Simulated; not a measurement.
**Energy of KMnF3 along an even scaling of the cell**

System: KMnF3 (Pm-3m, 5 atoms in the cell).
Method: DFT PBEsol, scalar-relativistic, plane waves, PAW, spin-polarised.

The 8 runs differ only in the geometry, by an even scaling of the cell at fixed fractional positions. The structure derives from an entry of the Crystallography Open Database.

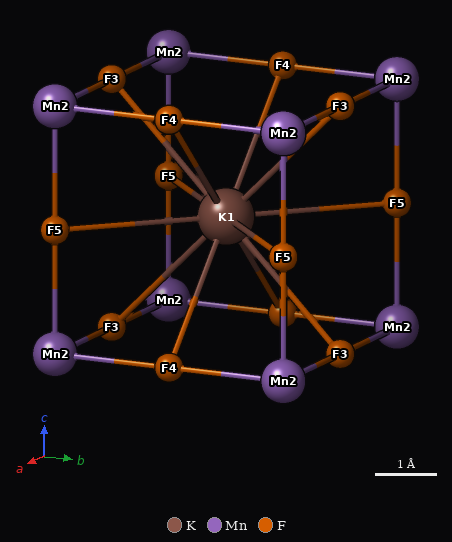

Figure 1. The structure of run 5 (ball-and-stick view of the cell of the calculation, seen at an oblique angle; atoms are numbered from 1 in the order of the input). An atom can appear more than once, as a periodic image.

## Input of run 5
```yaml
crystal:
  lattice:
    - [4.1893, 0.0, 0.0]
    - [0.0, 4.1893, 0.0]
    - [0.0, 0.0, 4.1893]
  atoms:
    - { symbol: K, position: [0.5, 0.5, 0.5] }
    - { symbol: Mn, position: [0.0, 0.0, 0.0], spin: 4.56 }
    - { symbol: F, position: [0.5, 0.0, 0.0] }
    - { symbol: F, position: [0.0, 0.5, 0.0] }
    - { symbol: F, position: [0.0, 0.0, 0.5] }
basis:
  ecutwfc: 420
kpoints:
  mp_grid: { grid: [6, 6, 6] }
hamiltonian:
  xc: pbesol
scf:
  occupations: { method: gaussian, width: 0.02 }
output:
  forces: true
  stress: true
  eigenvalues: true
  populations: true
magnetization:
  spin_polarized: true
```

Command:
```bash
dft run input.yaml --threads 1 --pin off --max-ram 2560MiB --backend cpu --events-out ev --progress --plain --runs-dir out
```

Run 7 differs from it as follows:
```diff
-    - [4.1893, 0.0, 0.0]
-    - [0.0, 4.1893, 0.0]
-    - [0.0, 0.0, 4.1893]
+    - [4.2634106692, 0.0, 0.0]
+    - [0.0, 4.2634106692, 0.0]
+    - [0.0, 0.0, 4.2634106692]
```

## Results, with one run withheld

```csv
run,volume per atom (Å³),"free energy per atom, from the lowest run given (meV)",pressure (GPa),gap on the mesh (eV)
1,12.867,57.34,11.89,0.71
2,13.306,30.06,8.10,0.87
3,13.744,12.42,4.91,0.93
4,14.183,2.70,2.23,0.99
5,14.705,0.00,−0.42,1.07
6,15.060,2.66,−1.95,1.12
7,15.499,?,?,?
8,16.084,26.62,−5.32,1.25
```

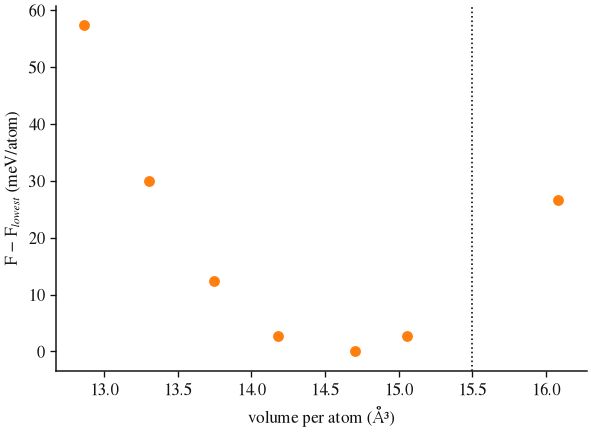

Figure 2. Free energy per atom of the runs given; the dotted line marks run 7.

Fit the runs given and predict run 7.

A cubic polynomial in V^(−2/3) (the Birch–Murnaghan form), fitted to the 7 runs given, misses them by at most 0.04 meV per atom. With x = V^(−2/3) − 0.17038 Å⁻², it reads F = 2.2603 + 1575.7 x + 2.5935e+05 x² + 5.3625e+05 x³ (meV per atom). At run 7 it gives 10.28 meV per atom, and the run itself gives 10.19. The slope of the fit gives a pressure −dF/dV of −3.56 GPa there, and the run prints −3.56 GPa. The fit has its minimum at 14.612 Å³ per atom, where V d²F/dV² gives 69.4 GPa: the bulk modulus at this level, since symmetry fixes the shape and the positions. The gap on the mesh goes, without turning, from 0.71 eV in run 1 to 1.25 eV in run 8; run 7 has 1.17 eV. These are gaps of this functional on this mesh, which can miss the band edges; they aren't the measured gap.

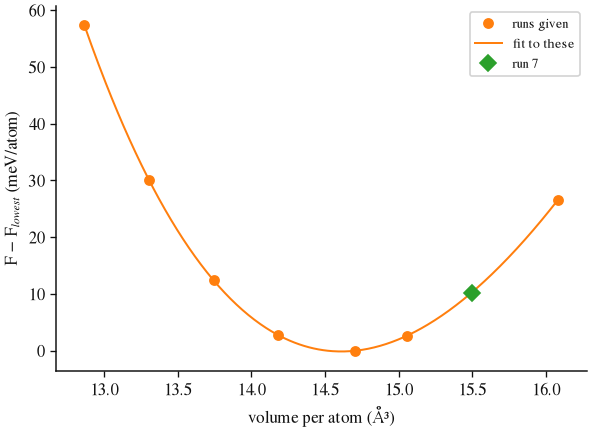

Figure 3. The fit and the withheld run.

## Output, shortened to warnings, some set-up lines, iterations and results (run 7)
```
Basis set: ecut = 420 eV, 1503 PW (Γ), exchange–correlation on 60×60×60 points (8 copies of the dense FFT grid, shifted against one another)
Symmetry: 48 space group operations
k-points: 20 of 216
Initial density: superposition of atomic densities (chi_scale 0.1, normalization cell, long waves kept (reshape's long-wave potential 0.00 eV rms))
[...]
SCF iter   1: F=—  HF=-7798.696426 eV  |F-HF|=—  |Δ(HF+E_count)|=         —  Δρ=1.81e-1 (↑1.35e-1 ↓1.81e-1)  dr2=6.83e1  dr2_m=6.43e-1  M=3.750 μB ∫|m|=3.774 μB  β_m=0.30  …
SCF iter   2: F=—  HF=-7791.635110 eV  |F-HF|=—  |Δ(HF+E_count)|=    7.06e0  Δρ=5.61e-2 (↑5.61e-2 ↓2.89e-2)  dr2=4.36e0  dr2_m=6.80e-1  M=5.000 μB ∫|m|=5.000 μB  β_m=0.32  …
SCF iter   3: F=—  HF=-7790.639995 eV  |F-HF|=—  |Δ(HF+E_count)|=   9.95e-1  Δρ=3.15e-2 (↑3.15e-2 ↓1.81e-2)  dr2=1.35e0  dr2_m=2.51e-1  M=5.000 μB ∫|m|=5.001 μB  β_m=0.56  …
SCF iter   4: F=—  HF=-7790.131038 eV  |F-HF|=—  |Δ(HF+E_count)|=   5.09e-1  Δρ=8.46e-3 (↑6.62e-3 ↓8.46e-3)  dr2=9.96e-2  dr2_m=4.11e-3  M=5.000 μB ∫|m|=5.005 μB  β_m=0.69  …
SCF iter   5: F=—  HF=-7790.156829 eV  |F-HF|=—  |Δ(HF+E_count)|=   2.58e-2  Δρ=4.69e-3 (↑2.68e-3 ↓4.69e-3)  dr2=2.77e-2  dr2_m=2.69e-3  M=5.000 μB ∫|m|=5.006 μB  β_m=0.78  …
SCF iter   6: F=—  HF=-7790.158992 eV  |F-HF|=—  |Δ(HF+E_count)|=   2.16e-3  Δρ=2.01e-3 (↑1.02e-3 ↓2.01e-3)  dr2=6.14e-3  dr2_m=2.87e-4  M=5.000 μB ∫|m|=5.005 μB  β_m=0.74  …
SCF iter   7: F=—  HF=-7790.157864 eV  |F-HF|=—  |Δ(HF+E_count)|=   1.13e-3  Δρ=9.98e-4 (↑8.15e-4 ↓9.98e-4)  dr2=7.74e-4  dr2_m=4.67e-4  M=5.000 μB ∫|m|=5.005 μB  β_m=0.87  …
SCF iter   8: F=—  HF=-7790.157860 eV  |F-HF|=—  |Δ(HF+E_count)|=   3.46e-6  Δρ=2.66e-4 (↑1.64e-4 ↓2.66e-4)  dr2=5.87e-5  dr2_m=2.28e-5  M=5.000 μB ∫|m|=5.005 μB  β_m=0.94  …
SCF iter   9: F=—  HF=-7790.157772 eV  |F-HF|=—  |Δ(HF+E_count)|=   8.85e-5  Δρ=1.41e-4 (↑7.79e-5 ↓1.41e-4)  dr2=1.48e-5  dr2_m=6.23e-6  M=5.000 μB ∫|m|=5.005 μB  β_m=0.97  …
SCF iter  10: F=—  HF=-7790.157769 eV  |F-HF|=—  |Δ(HF+E_count)|=   2.74e-6  Δρ=1.40e-5 (↑1.40e-5 ↓8.78e-6)  dr2=2.91e-7  dr2_m=1.73e-8  M=5.000 μB ∫|m|=5.005 μB  β_m=0.98  …
SCF iter  11: F=—  HF=-7790.157769 eV  |F-HF|=—  |Δ(HF+E_count)|=   2.75e-7  Δρ=6.77e-6 (↑5.18e-6 ↓6.77e-6)  dr2=6.58e-8  dr2_m=7.65e-10  M=5.000 μB ∫|m|=5.005 μB  β_m=0.85  …
SCF iter  12: F=-7790.157769 eV  HF=-7790.157769 eV  |F-HF|=4.15e-9  |Δ(HF+E_count)|=   9.49e-9  Δρ=7.40e-7 (↑7.40e-7 ↓6.30e-7)  dr2=1.01e-9  dr2_m=7.58e-11  M=5.000 μB …
SCF 1 converged in 12 iterations: F = -7790.157769 eV  dr2 = 1.01e-9
SCF converged after 12 iterations
Magnetization: 5.0000 μB (25.0000 up, 20.0000 down)
Absolute magnetization: 5.0047 μB (∫|ρ↑−ρ↓|, with the PAW one-centre terms)
Spin contamination: 0.0038 ħ² per cell (⟨S²⟩ above its minimum at these occupations)
Per-site moments (μB) at R_I (Å): [(0.00047063071660974234, 1.2435582205094386), (4.189728058177112, 0.8793284505225001), (0.07293016507221423, 0.8793284505225001), (0.07293016507221484, 0.8793284505225001), (0.07293016507221506, 0.8793284505225001)]
Free energy (F): -7790.157769 eV
Harris-Foulkes:  -7790.157769 eV  (|F-HF|=4.15e-9)
Internal energy: -7790.157769 eV  (E = F + TS)
E sigma→0 (E₀):  -7790.157769 eV
Fermi energy:    7.088360 eV
--- Per-component energies (eV) ---
  E_band       = -546.177140
  E_kinetic    = 1168.503396
  E_local      = -5042.680885  (includes V_loc(G=0)·N_el)
  E_nonlocal   = 492.666322
  E_hartree    = 1990.207232
  E_xc         = -478.045581
  E_vxc        = -607.337861  (∫ρ·V_xc dr)
  E_paw        = -2621.896410  (= ΣΔE_a)
  E_vpaw       = -537.749103  (= ΣTr[D̂ρ^β])
  E_aug_tail   = 0.006034  (compensation charges beyond the density's cutoff)
  E_ewald      = -3299.322743
  E_core_change = 0.404863  (= ΣΔE_core)
  E_smearing   = -0.000000  (= −TS)
  E_closure    = 0.000000  (closes the sum)
  Σ components = -7790.157769   (vs F -7790.157769, Δ=0.00e0)
--- Forces (eV/Å), atoms counted from 1 ---
  atom   1  K      0.00000000     0.00000000     0.00000000
  atom   2  Mn    -0.00000000    -0.00000000     0.00000000
  atom   3  F      0.00000000    -0.00000000     0.00000000
  atom   4  F      0.00000000     0.00000000     0.00000000
  atom   5  F      0.00000000     0.00000000     0.00000000
  max |Σ_I F_I| component: 4.15e-29 eV/Å
--- Stress (GPa, compression-positive) ---
       -3.555339       0.000000       0.000000
       -0.000000      -3.555339       0.000000
        0.000000       0.000000      -3.555339
  P = ⅓ Tr σ = -3.5553 GPa (-35.553 kbar)
--- Löwdin populations: 5 sites ---
  site symbol       q [e]    m [muB]
     0      K      8.1831     0.0024
     1     Mn     13.6286     4.7203
     2      F      7.6731     0.0853
     3      F      7.6731     0.0853
     4      F      7.6731     0.0853
  spilling = 0.003760 (of n_electrons = 45.000000)
```

Notes: Semilocal DFT without U tends to delocalise the d electrons of such compounds and to underestimate the gap.

Cost: 4 of the runs behind this (PBEsol single point; inputs of 5 atoms) took 6.7 to 8.1 s of wall time each, on one thread of AMD EPYC 7R32 (Zen 2). The hosts were shared, so the times are rough. The program was a development build.
